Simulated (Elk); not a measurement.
# Single-point calculation, with input and output: LaTe

System: LaTe (Fm-3m, 2 atoms in the cell).
Method: DFT, PBEsol, all-electron APW+lo, Dirac cores, scalar-relativistic bands; ground state, no spin polarisation (Elk 11.2.3 (patched build)).

The structure derives from an entry of the Crystallography Open Database.

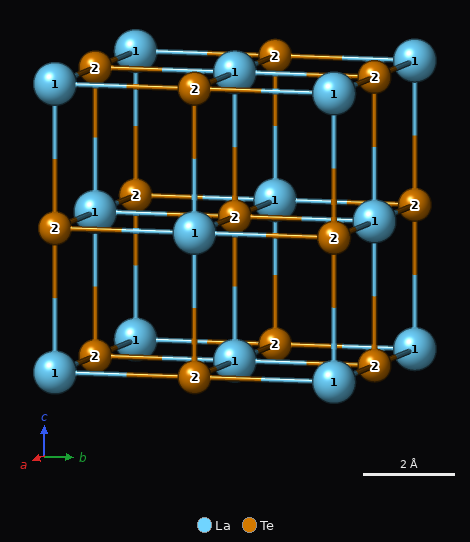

Fig. 1: The structure (ball-and-stick view of the cell 4 times as large as that of the calculation, set on its symmetry axes, seen slightly off an axis; atoms are numbered from 1 in the order of the input). Near neighbours in the crystal (not all of them lie inside the picture): La has 6 Te at 3.22 Å; Te has 6 La at 3.22 Å.

### Summary

| quantity | value |
| --- | --- |
| outcome | converged |
| space group (tolerance 0.01 Å) | Fm-3m (225) |
| total energy | −15288.532683 hartree |
| Fermi energy | 0.296785 hartree |
| hardware | 1 thread of Intel Xeon (Granite Rapids), 64 GiB of memory available, shared host |
| wall time | 9.2 s |
| peak memory | 0.08 GiB |

### Remarks

Warnings of the run: core states of species 1 leak from the muffin-tin; core states of species 2 leak from the muffin-tin.

### The input (elk.in)
```
tasks
  0

xctype
  22

rgkmax
  7.5

gmaxvr
  14.0

lmaxapw
  9

lmaxo
  7

lmaxi
  2

nrmtscf
  1.5

lradstp
  4

nempty
  5

epspot
  1e-06

epsengy
  0.0001

maxscl
  150

swidth
  0.001

sppath
  './'

avec
  0.00000000000 6.08113866905 6.08113866905
  6.08113866905 0.00000000000 6.08113866905
  6.08113866905 6.08113866905 0.00000000000

atoms
  2
  'La.in'
  1
  0.000000000000 0.000000000000 0.000000000000   0.000 0.000 0.000
  'Te.in'
  1
  0.500000000000 0.500000000000 0.500000000000   0.000 0.000 0.000

ngridk
  8 8 8
```

Launched with:
```bash
OMP_NUM_THREADS=1 elk
```

### Standard output
```
┌─────────────────────────────────┐
│ Elk code version 11.2.3 started │
└─────────────────────────────────┘

Info(readinput): the functional depends on the density's gradient
 twice the muffin-tin radial points are taken where nrmtscf is not given

┌──────────────────┐
│ Current task : 0 │
└──────────────────┘

Warning(gndstate): core states of species 1 leak from the muffin-tin :   0.2251366170E-03

Warning(gndstate): core states of species 2 leak from the muffin-tin :   0.4085033335E-03

┌──────────────────┐
│ Elk code stopped │
└──────────────────┘
```

### INFO.OUT (set-up, first and last loops)
```
┌─────────────────────────┐
│ Elk code version 11.2.3 │
└─────────────────────────┘

All units are atomic (Hartree, Bohr, etc.)

┌─────────────────────────────────────────────────┐
│ Ground-state run starting from atomic densities │
└─────────────────────────────────────────────────┘

Lattice vectors :
   0.000000000       6.081138669       6.081138669
   6.081138669       0.000000000       6.081138669
   6.081138669       6.081138669       0.000000000

Reciprocal lattice vectors :
 -0.5166125663      0.5166125663      0.5166125663
  0.5166125663     -0.5166125663      0.5166125663
  0.5166125663      0.5166125663     -0.5166125663

Unit cell volume      :    449.7640263
Brillouin zone volume :   0.5515119017

Muffin-tin inner radius fraction :   0.1000000000E-01

Nuclei treated as point charges

Species : 1 (La)
 parameters loaded from : La.in
 name : lanthanum
 nuclear charge    :   -57.00000000
 electronic charge :    57.00000000
 atomic mass :    253209.2366
 muffin-tin radius :    2.800000000
 number of radial points in muffin-tin :   1049
 inner part over the whole radius :   0.9859371872E-02
 number on inner part of muffin-tin    :    757
 approximate nuclear radius :   0.9226798129E-04
 number of mesh points to nuclear radius :    397
 atomic positions (lattice), magnetic fields (Cartesian) :
  1 :   0.00000000  0.00000000  0.00000000    0.00000000  0.00000000  0.00000000

Species : 2 (Te)
 parameters loaded from : Te.in
 name : tellurium
 nuclear charge    :   -52.00000000
 electronic charge :    52.00000000
 atomic mass :    232600.5708
 muffin-tin radius :    2.600000000
 number of radial points in muffin-tin :    897
 inner part over the whole radius :   0.9763707315E-02
 number on inner part of muffin-tin    :    645
 approximate nuclear radius :   0.8944870508E-04
 number of mesh points to nuclear radius :    338
 atomic positions (lattice), magnetic fields (Cartesian) :
  1 :   0.50000000  0.50000000  0.50000000    0.00000000  0.00000000  0.00000000

Total number of atoms per unit cell :    2
Total muffin-tin volume :    165.5744992
 ratio of muffin-tin to unit cell volume :   0.3681363772

Spin treatment :
 spin-unpolarised

Number of Bravais lattice symmetries :   48
Number of crystal symmetries         :   48
Crystal has inversion symmetry
Real symmetric eigensolver will be used

k-point grid :      8     8     8
k-point offset :    0.000000000       0.000000000       0.000000000
k-point set is reduced with full crystal symmetry group
Total number of k-points :       29

Muffin-tin radius times maximum |G+k| :    7.500000000
 using average radius
Maximum |G+k| for APW functions       :    2.777777778
Maximum (1/2)|G+k|²                   :    3.858024691
Maximum |G| for potential and density :    14.00000000
Constant for pseudocharge density :   10
 order of it for each species :   17  17
 order of it for pair densities of each species (exact exchange by exxq0 0: 18) :   12  10
Radial integration step length :    4

G-vector grid sizes :     40    40    40
Number of G-vectors :    20827

Maximum angular momentum used for
 APW functions            :    9
 outer part of muffin-tin :    7
 inner part of muffin-tin :    2

Total nuclear charge    :   -109.0000000
Total core charge       :    82.00000000
Total valence charge    :    27.00000000
Total excess charge     :    0.000000000
Total electronic charge :    109.0000000

Effective Wigner radius, rₛ :   0.9950002800

Number of empty states         :     10
Total number of valence states :     24
Total number of core states    :     82

Third-order local-orbitals added for an l without core states : T
Total number of local-orbitals :     42

Exchange-correlation functional :     22     0     0
 PBEsol, Phys. Rev. Lett. 100, 136406 (2008)
 gradient requirement :    1
 generalised gradient approximation (GGA)

Smearing type :    3
 Fermi-Dirac
Smearing width :   0.1000000000E-02
Effective electronic temperature (K) :    315.7750248

Mixing type :    3
 Broyden mixing, J. Phys. A: Math. Gen. 17, L317 (1984)

Kohn-Sham potential initialised from atomic data

┌──────────────────────────────┐
│ Self-consistent loop started │
└──────────────────────────────┘

┌─────────────────┐
│ Loop number : 1 │
└─────────────────┘

Energies :
 Fermi                       :     0.16365782051230
 sum of occupied eigenvalues :     -9379.9269215348
 electron kinetic            :      16272.926594319
 core electron kinetic       :      16051.021638306
 Coulomb                     :     -31187.990570903
 Coulomb potential           :     -25147.672343307
 nuclear-nuclear             :     -1387.6357005427
 electron-nuclear            :     -34477.082629642
 Hartree                     :      4676.7277592813
 Madelung                    :     -18614.154399249
 xc potential                :     -505.18117254672
 exchange                    :     -367.42553839614
 correlation                 :     -6.7237913542698
 electron entropic           :    -0.16744581389864E-03
 total energy                :     -15289.213473780

Charges :
 core                        :    82.00000000
 valence                     :    27.00000000
 interstitial                :    4.335938216
 muffin-tins (core leakage)
  species : 1 (La)
   atom 1                    :    54.58703265     (  0.2242110006E-03)
  species : 2 (Te)
   atom 1                    :    50.07702914     (  0.4228495803E-03)
 total in muffin-tins        :    104.6640618
 total calculated charge     :    108.9988446
 total charge                :    109.0000000
 error                       :   0.1155359453E-02

[... loops left out ...]

┌──────────────────┐
│ Loop number : 15 │
└──────────────────┘

Energies :
 Fermi                       :     0.29678476155047
 sum of occupied eigenvalues :     -9365.9125446335
 electron kinetic            :      16273.755330416
 core electron kinetic       :      16050.879729410
 Coulomb                     :     -31188.126304853
 Coulomb potential           :     -25147.550303526
 nuclear-nuclear             :     -1387.6357005427
 electron-nuclear            :     -34477.448745554
 Hartree                     :      4676.9581412436
 Madelung                    :     -18614.351153090
 xc potential                :     -492.11757152330
 exchange                    :     -367.43775948562
 correlation                 :     -6.7237867481327
 electron entropic           :    -0.16196417028636E-03
 total energy                :     -15288.532682635

Charges :
 core                        :    82.00000000
 valence                     :    27.00000000
 interstitial                :    4.321732549
 muffin-tins (core leakage)
  species : 1 (La)
   atom 1                    :    54.56878630     (  0.2251366170E-03)
  species : 2 (Te)
   atom 1                    :    50.10948115     (  0.4085033335E-03)
 total in muffin-tins        :    104.6782675
 total calculated charge     :    108.9989007
 total charge                :    109.0000000
 error                       :   0.1099342228E-02

┌──────────────────────────────┐
│ Self-consistent loop stopped │
└──────────────────────────────┘

Warning : core states of species 1 leak from the muffin-tin :   0.2251366170E-03

Warning : core states of species 2 leak from the muffin-tin :   0.4085033335E-03

Wrote STATE.OUT
```

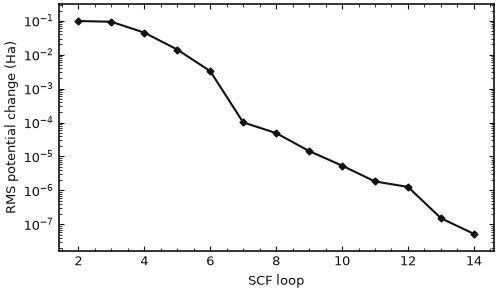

Fig. 2: Convergence of the self-consistent field: RMS potential change against the SCF loop. The residual falls at every step.
